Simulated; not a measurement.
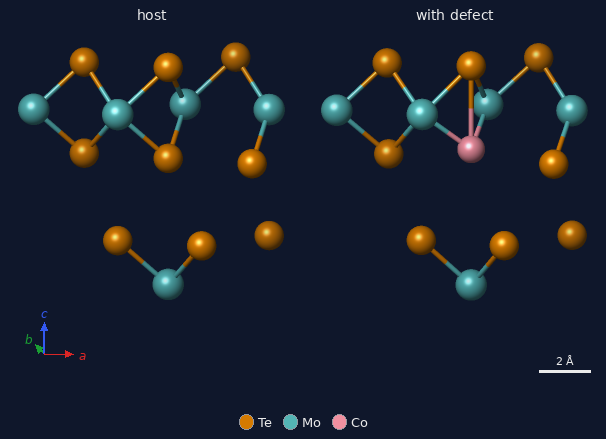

Left: perfect Te2Mo. Right: the same region with one point defect, after relaxing the atoms in a supercell of 42 sites. Style: ball-and-stick. Shown: the atoms within 6.0 Å of one point, in a slice 3.4 Å thick across the line of sight, slightly off an axis.

Level of theory: DFT PBE+D3(BJ), scalar-relativistic, plane waves, PAW. Set-up: plane-wave cutoff 420 eV; k-point mesh 2 × 2 × 2; occupations gaussian; smearing width 0.01 eV; collinear spin. The cell is small and the k-mesh coarse, so the numbers are rough. A uniform background neutralises the charged cell. The axes drawn are those of the host's conventional cell.

Which defect is it?

Answer. A tellurium atom is replaced by cobalt.

The charge state of the cell is −1.

What does the relaxation do around it?

Answer. In the host the Te atom has 3 Mo at 2.72 Å; the Co atom ends with 3 Mo at 2.44 Å. Of the host's atoms, a tellurium atom moves furthest from its site, by 0.07 Å. The Co atom itself moves about 0.36 Å from where it was put, the exact value depending on how a shift of the host is counted. The cell ends without a net magnetic moment.

Wall-clock times with 42 atoms in the input, where recorded: PBE+D3(BJ) single point, 14 s; PBE+D3(BJ) relaxation, 9.8 min. They ran on 4 threads of Intel Xeon 6975P-C (Granite Rapids). Each time covers all that its run computed. The machines were shared, and the program was a development build.
